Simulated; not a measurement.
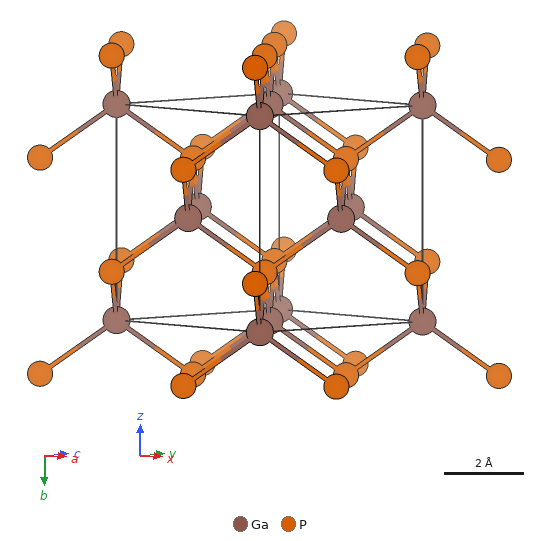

Energy scan for crystalline GaP (F-43m), in which P2 (one in each cell of 2 atoms) is moved over the plane of the Cartesian directions [1 1 0] and z, all else fixed. The picture shows the reference cell. The picture is a ball-and-stick view of the conventional cell (4 times the calculation's cell), seen nearly along the normal of the scanned plane. Lengths and directions refer to the drawn axes.

These are results of DFT PBE, scalar-relativistic, plane waves, PAW, not measurements. Settings: plane-wave cutoff 420 eV; k-point mesh 8 × 8 × 8; occupations gaussian; smearing width 0.05 eV; no spin polarisation. Energies (free energies at the smearing named) are counted from the relaxed crystal.

```
Ga P
1.0
     0.00000    2.75254    2.75254
     2.75254    0.00000    2.75254
     2.75254    2.75254    0.00000
Ga P
1 1
Cartesian
  2.7525 0.0000 2.7525
  4.1288 4.1288 4.1288
```

What energies does the calculation give on a grid with rows −0.30, −0.15, 0.00, 0.15, 0.30 and columns −0.30, −0.15, 0.00, 0.15, 0.30 (displacement along [1 1 0] (Å); displacement along z (Å))?

Answer. Rows: displacement along [1 1 0] (Å); columns: displacement along z (Å); values in meV/cell.

|  | −0.30 | −0.15 | 0.00 | 0.15 | 0.30 |
| --- | --- | --- | --- | --- | --- |
| −0.30 | 511 | 357 | 430 | 750 | 1314 |
| −0.15 | 431 | 167 | 106 | 263 | 627 |
| 0.00 | 406 | 105 | 0 | 105 | 406 |
| 0.15 | 431 | 167 | 106 | 263 | 627 |
| 0.30 | 511 | 357 | 430 | 750 | 1314 |

In pairs of (displacement along [1 1 0] (Å); displacement along z (Å)): the lowest computed point lies at (0.00, 0.00) (0 meV/cell), the highest at (−0.30, 0.30), (0.30, 0.30) (1314 meV/cell).  Over the ranges scanned the energy rises by about as much along both axes.

As a map, interpolated between the computed points (dots):

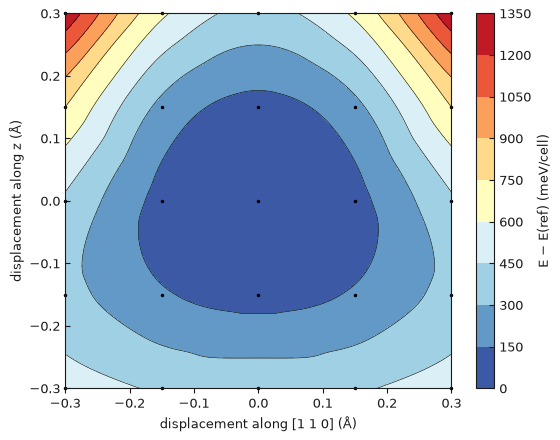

Cost: 13 of the runs behind this (PBE single point; inputs of 2 atoms) took 2.5 to 6.3 s of wall time each (median 3.9 s), on 1 to 2 threads of Intel Xeon Platinum 8259CL (Skylake/Cascade Lake) or Intel Xeon Platinum 8488C (Sapphire Rapids). Launch command of the longest: `dft run input.yaml --threads 2 --pin off --max-ram 5120MiB --backend cpu --events-out ev --progress --plain --runs-dir out`. The hosts were shared with other jobs. The program was a development build.
